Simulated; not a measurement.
Structure data:

```
In Al As
1.0
     4.14791    0.00000    0.00000
     0.00000   12.44572    0.00000
     0.00000    0.00000    5.87958
In Al As
2 4 6
Direct
  0.50000 0.00000 0.25066
  0.00000 0.50000 0.75066
  0.00000 0.16900 0.75008
  0.50000 0.33100 0.25008
  0.50000 0.66900 0.25008
  0.00000 0.83100 0.75008
  0.00000 0.32472 0.01365
  0.00000 0.00000 0.97189
  0.50000 0.17528 0.51365
  0.50000 0.82472 0.51365
  0.50000 0.50000 0.47189
  0.00000 0.67528 0.01365
```

### Say what kind of structure these coordinates give.

The structure is one of Al2InAs3. It takes space group Imm2 (No. 44) on a body-centred orthorhombic lattice. Counting shared atoms by their share gives 4 Al, 2 In, 6 As, or 12 atoms. The polyhedra are InAs4 tetrahedra; they share corners. Each In atom has four As in a tetrahedral arrangement at 2.64 to 2.67 Å around it. Al bonds to four As in a tetrahedral arrangement at 2.47 to 2.50 Å. As takes two kinds of site: 4d with three Al and one In in a distorted tetrahedral arrangement (2.48 to 2.50 Å to Al, 2.67 Å to In); 2a with two In and two Al in a distorted tetrahedral arrangement (2.64 Å to In, 2.47 Å to Al). The bonds build a three-dimensional framework.

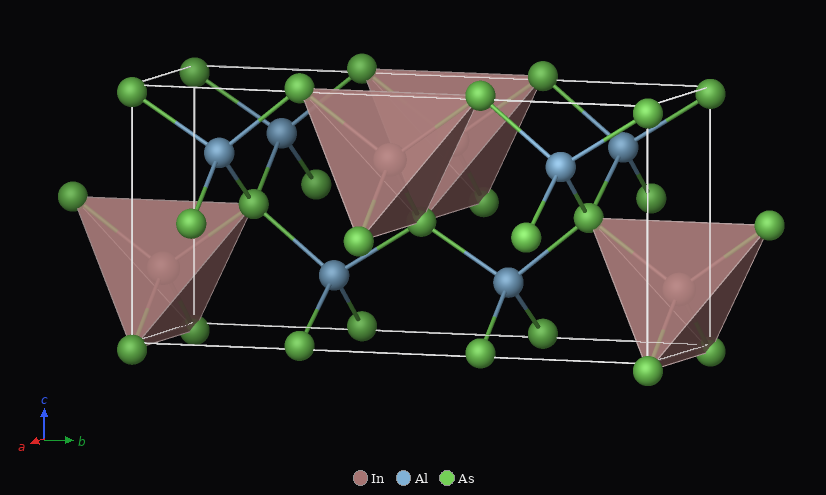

Polyhedral model, viewed slightly off an axis. The wireframe shows the conventional unit cell. A few atoms beyond the faces are included. Colours: aluminium light blue, indium brown, arsenic green.

The model was built from a structure listed in the Materials Project, with elements exchanged, so it need not be a known form of the compound. Atoms and cell were optimised with DFT PBE, scalar-relativistic, plane waves, PAW.

Cost: the PBE cell relaxation behind this (6 atoms in its input) took 3.6 min (wall time) on one thread of Intel Xeon 6975P-C (Granite Rapids), with a peak memory of 1 GiB. Command: `dft run input.yaml --threads 1 --pin off --max-ram 2560MiB --backend cpu --events-out ev --progress --plain --runs-dir out`. The host was shared with other jobs. The program was a development build.
